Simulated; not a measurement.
WN2: several calculations on one system

### Relaxation

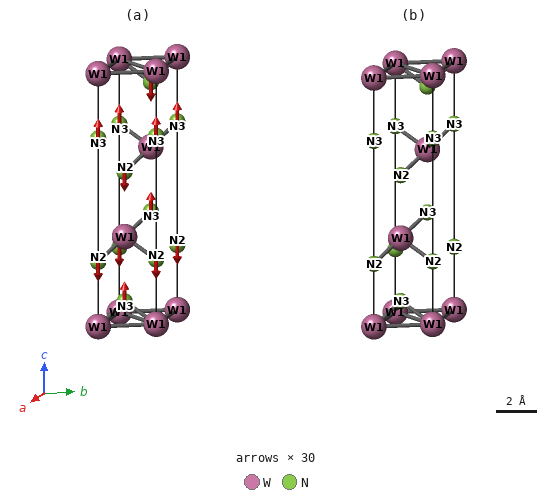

The structure of solid WN2 (set up in R-3m) before (left) and after (right) a relaxation, at one scale. The red arrows give the displacements (the part carried along by the change of the cell is left out), magnified 30 times.

A ball-and-stick model of the conventional cell (3 times the calculation's cell), seen slightly off an axis. Lengths and directions refer to the drawn axes.

Case: relaxed at 10 GPa.

Method: DFT PBE+D3(BJ), scalar-relativistic, plane waves, PAW. (plane-wave cutoff 420 eV; k-point mesh 18 × 18 × 18; occupations gaussian; smearing width 0.1 eV; target pressure 10 GPa; no spin polarisation; cell and atoms relaxed; force threshold 0.008 eV/Å; at most 50 steps)

### Describe what moved and what it gained.

Over 5 accepted moves (7 points after the start) the energy falls by 31.1 meV per atom. With the target pressure of 10 GPa, the enthalpy E + pV changes by −23.3 meV per atom. The largest force component goes from 1.1 to under 0.0001 eV/Å. Pressure: 23.84 GPa at the start and 10.00 GPa at the end. The SCF was repeated twice at an unchanged geometry on a basis and grid sized afresh for the cell, which shifted the energy by 0.6 meV per atom at most. The largest moves relative to the cell, 0.034 Å, are those of N2 and N3. N2 goes along −c. W stays in place. Cell: a = b 2.937 → 2.978 Å (+1.4 %), c 13.134 → 12.920 Å (−1.6 %). Volume +1.1 %. Among the contacts that change: W1–W1 2.937 → 2.978 Å, W1–N2 1.980 → 2.009 Å. The space group stays R-3m (No. 166). The run took roughly 2.8 core-minutes on a shared host.

### Relaxation

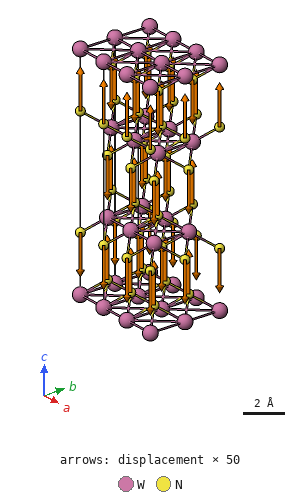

This is a relaxation of a crystal of WN2 (set up in R-3m). The starting structure is drawn; orange arrows show the displacements (the part carried along by the change of the cell is left out), 50 times their true length.

Style: ball-and-stick. Shown: the conventional cell (3 times the calculation's cell), repeated 3 × 2 × 1 with one cell outlined, slightly off an axis. Lengths and directions refer to the drawn axes.

Case: relaxed at 20 GPa.

These are results of an electronic-structure code, DFT PBE+D3(BJ), scalar-relativistic, plane waves, PAW, not measurements.

Input
```yaml
crystal:
  lattice:
    - [1.4530947933, 0.8389446701, 4.2025443907]
    - [-1.4530947933, 0.8389446701, 4.2025443907]
    - [0.0, -1.6778893402, 4.2025443906]
  atoms:
    - { symbol: W, position: [0.0, 0.0, 0.0] }
    - { symbol: "N", position: [0.2529109846, 0.2529109846, 0.2529109846] }
    - { symbol: "N", position: [0.7470890154, 0.7470890154, 0.7470890154] }
basis:
  ecutwfc: 420
kpoints:
  mp_grid: { grid: [18, 18, 18] }
hamiltonian:
  xc: pbe
  dispersion: d3bj
scf:
  occupations: { method: gaussian, width: 0.1 }
output:
  forces: true
  stress: true
  eigenvalues: true
relax:
  adjacent_minimum: "off"
  f_tol: 0.008
  max_steps: 50
  cell: { stress_tol: 0.08, p_target: 20.0 }
```

> Atoms of which element are displaced furthest, and by how much?

Nitrogen: up to 0.046 Å, against 0.000 Å for tungsten.

> Describe the change and its energy.

The energy falls by 54.6 meV per atom in 6 accepted moves (8 points after the start). With the target pressure of 20 GPa, the enthalpy E + pV changes by −39.1 meV per atom. The largest force component goes from 1.5 to 0.0002 eV/Å. The pressure goes from 38.89 to 20.00 GPa. The SCF was repeated twice at an unchanged geometry on a basis and grid sized afresh for the cell, which shifted the energy by 0.8 meV per atom at most. The largest moves relative to the cell, 0.046 Å, are those of N2 and N3. N2 goes along −c. W stays in place. The volume changes by +1.2 %, with a = b 2.906 → 2.957 Å (+1.7 %), c 12.608 → 12.326 Å (−2.2 %). Near-neighbour distances that change, for instance: W1–W1 2.906 → 2.957 Å, W1–N2 1.960 → 1.998 Å. The space group stays R-3m (No. 166).

### A change

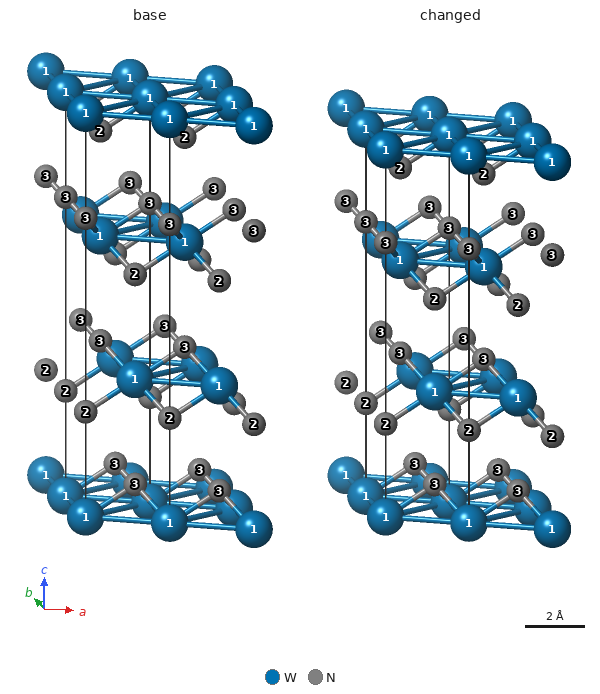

Left: crystalline WN2 (set up in R-3m). Right: the same structure after one change, at the same scale. Style: ball-and-stick. Shown: the conventional cell (3 times the calculation's cell), repeated 2 × 2 × 1 with one cell outlined, slightly off an axis. Lengths and directions refer to the drawn axes.

Theory: DFT PBE+D3(BJ), scalar-relativistic, plane waves, PAW. (plane-wave cutoff 420 eV; occupations gaussian; no spin polarisation) The k-mesh is chosen for each cell (15×15×15, 18×18×18). Smearing widths differ between the runs.

The crystal is put under a hydrostatic pressure of 10 GPa. Cell and atoms are relaxed at that pressure.

**And its effect?**

The pressure goes from 0.0 to 10.0 GPa. The volume changes by −10.8 %, with a = b 3.006 → 2.978 Å (−0.9 %), c 14.210 → 12.920 Å (−9.1 %). The largest moves relative to the cell, 0.093 Å, are those of N2 and N3. N2 goes along −c. W stays in place. Near-neighbour distances before and after: W–W 3.006 → 2.978 Å, N–W 2.023 → 2.009 Å. The space group stays R-3m (No. 166).

### Series

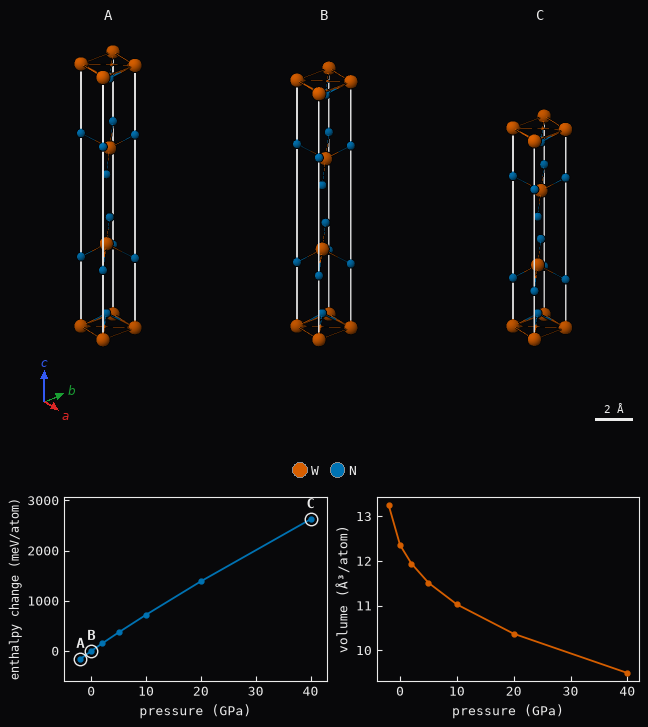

Members of a series of calculations on crystalline WN₂ (set up in R-3m), marked on the first curve. A ball-and-stick model of the conventional cell (3 times the calculation's cell), seen slightly off an axis. Lengths and directions refer to the drawn axes.

These are results of DFT PBE+D3(BJ), scalar-relativistic, plane waves, PAW, not measurements. Settings: plane-wave cutoff 420 eV; occupations gaussian; no spin polarisation. The k-mesh is chosen for each cell (15×15×15, 18×18×18). Smearing widths differ between the runs.

How does the crystal respond to pressure?

The structure is relaxed at several pressures. A (pressure −2.0 GPa): enthalpy change −159 meV/atom, volume 13.25 Å³ per atom. B (pressure 0.0 GPa): enthalpy change 0.0 meV/atom, volume 12.35 Å³ per atom. C (pressure 40.0 GPa): enthalpy change 2625 meV/atom, volume 9.49 Å³ per atom. The rest compares A with C. The volume changes by −28.3 %, with a = b 3.014 → 2.935 Å (−2.6 %), c 15.153 → 11.455 Å (−24.4 %). Near-neighbour distances before and after: W–W 3.014 → 2.935 Å, N–W 2.027 → 1.982 Å.
